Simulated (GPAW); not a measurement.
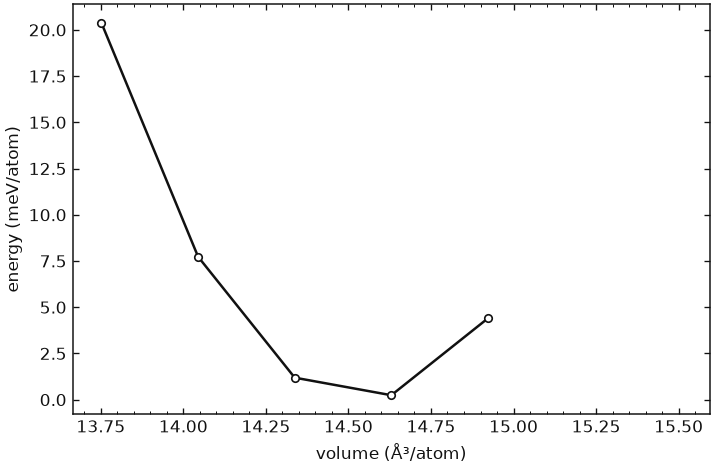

The plot gives the computed energy against volume for TiSi, space group Cmmm (No. 65).

Starting cell:
```
CELL_PARAMETERS angstrom
1.81618 -2.11762 0.00000
1.81618 2.11762 0.00000
0.00000 0.00000 3.80393
ATOMIC_POSITIONS crystal
Ti 0.50000 0.50000 0.00000
Si 0.00000 0.00000 0.50000
```

Computed with GPAW 26.7.0: PAW DFT in plane waves, on a grid or in atomic orbitals, no spin polarisation; energies at scaled volumes of the given cell, shape and fractions fixed, counted from the fit's minimum, third-order Birch-Murnaghan fit. Level: r2SCAN.

```json
{"setting": "k mesh", "value": "8×8×6"}
{"setting": "occupations", "value": "Fermi–Dirac"}
{"setting": "smearing width", "value": "0.05 eV"}
{"setting": "potentials", "value": "GPAW PAW data sets (gpaw data 1.2.1)"}
{"setting": "wave cutoff", "value": "600 eV"}
{"setting": "program settings", "value": "basis pw"}
```

The points at volume 15.22 Å³/atom and 15.51 Å³/atom are left out of the plot. What values does the calculation give there?

```json
{"volume (Å³/atom)": "15.22", "energy (meV/atom)": "13.12"}
{"volume (Å³/atom)": "15.51", "energy (meV/atom)": "25.80"}
```

Keep in mind: the fit and the printed pressures don't fully agree; the atomic fractions, and in a volume scan the shape, are frozen while scaling, which makes layered, chain and framework solids too stiff.

The r2SCAN equation of state behind this (2 atoms in its input) took 6.9 min on one thread of Arm Neoverse V2. The host was shared with other jobs, which can slow a run.
